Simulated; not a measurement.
System: Ru (slab).

Input file:

```
crystal:
  lattice:
    - [2.6975947773, 0.0, 0.0]
    - [-2.6975947773, 4.6723712124, 0.0]
    - [0.0, 0.0, 21.2658179923]
  atoms:
    - { symbol: Ru, position: [0.3333333333, 0.3333333333, 0.399702471] }
    - { symbol: Ru, position: [0.3333333333, 0.8333333333, 0.399702471] }
    - { symbol: Ru, position: [0.6666666667, 0.1666666667, 0.5] }
    - { symbol: Ru, position: [0.6666666667, 0.6666666667, 0.5] }
    - { symbol: Ru, position: [0.3333333333, 0.3333333333, 0.600297529] }
    - { symbol: Ru, position: [0.3333333333, 0.8333333333, 0.600297529] }
basis:
  ecutwfc: 420
kpoints:
  mp_grid: { grid: [12, 6, 1] }
hamiltonian:
  xc: pbe
  dispersion: d3bj
scf:
  occupations: { method: gaussian, width: 0.1 }
output:
  forces: true
  eigenvalues: true
  write_density: true
  write_potential: true
  elf: true
  volumetric_format: npy
relax:
  adjacent_minimum: "off"
  f_tol: 0.03
  max_steps: 70
  constraints: [{ sites: [0, 1] }]
efield:
  axis: 3
  dipole_correction: true
```

Command:

```sh
dft run input.yaml --threads 2 --pin off --max-ram 5120MiB --backend cpu --events-out ev --progress --plain --runs-dir out
```

The fields are those of the relaxed geometry.

Computed without spin polarisation.

Level of theory: DFT PBE+D3(BJ), scalar-relativistic, plane waves, PAW.

> What can the converged valence pseudo-density and electron localisation function tell about the bonding?

Ru–Ru (2.59 Å): ρ at the midpoint is about 0.48 e/Å³; the ELF is about 0.35 at the midpoint.

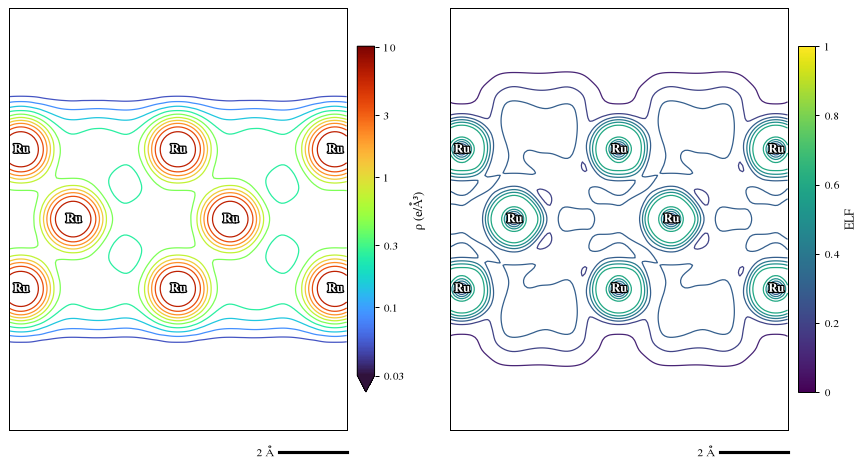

Computed valence pseudo-density and electron localisation function on the (11̄0) plane of the calculation cell, a cut from vacuum to vacuum, in this order. 

A run of the PBE+D3(BJ) relaxation behind this (6 atoms in its input) took 2.2 min of wall time on 2 threads of Intel Xeon at 2.1 GHz (Emerald Rapids), with a peak memory of 0.69 GiB. The host was shared, and the program was a development build.
